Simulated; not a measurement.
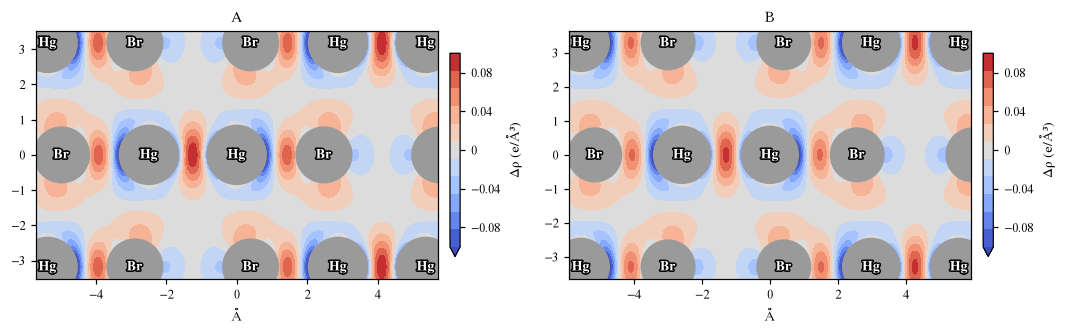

HgBr: deformation density on the (11̄0) plane of the conventional cell at two volumes, with the same fractional coordinates and one colour scale. Grey discs cover the cores. Panel A has 90 % of the volume of panel B.

Space group I4/mmm.

All numbers below come from an electronic-structure code, DFT PBEsol, scalar-relativistic, plane waves, PAW.

### What changes between the database cell and the scaled one?

From B to A, Br–Hg goes from 2.57 to 2.48 Å, and Δρ at its midpoint from +0.046 to +0.049 e/Å³.
- From B to A, Hg–Hg goes from 2.58 to 2.49 Å, and Δρ at its midpoint from +0.09 to +0.1 e/Å³.
- The pressure is −0.4 GPa in B and 4.9 GPa in A.
- Bader charges in B: Hg +0.39 and Br −0.39 e; in A: Hg +0.37 and Br −0.37 e.
- The rearranged charge is 0.17 e an atom in B and 0.16 e in A.
- The scaled cell isn't relaxed: forces reach 0.6 eV/Å.

Run times: of two timed runs behind this (inputs of 4 atoms), the shorter took 60 s of wall time and the longer 62 s, on one thread of Arm Neoverse N1. The hosts were shared, and the program was a development build.
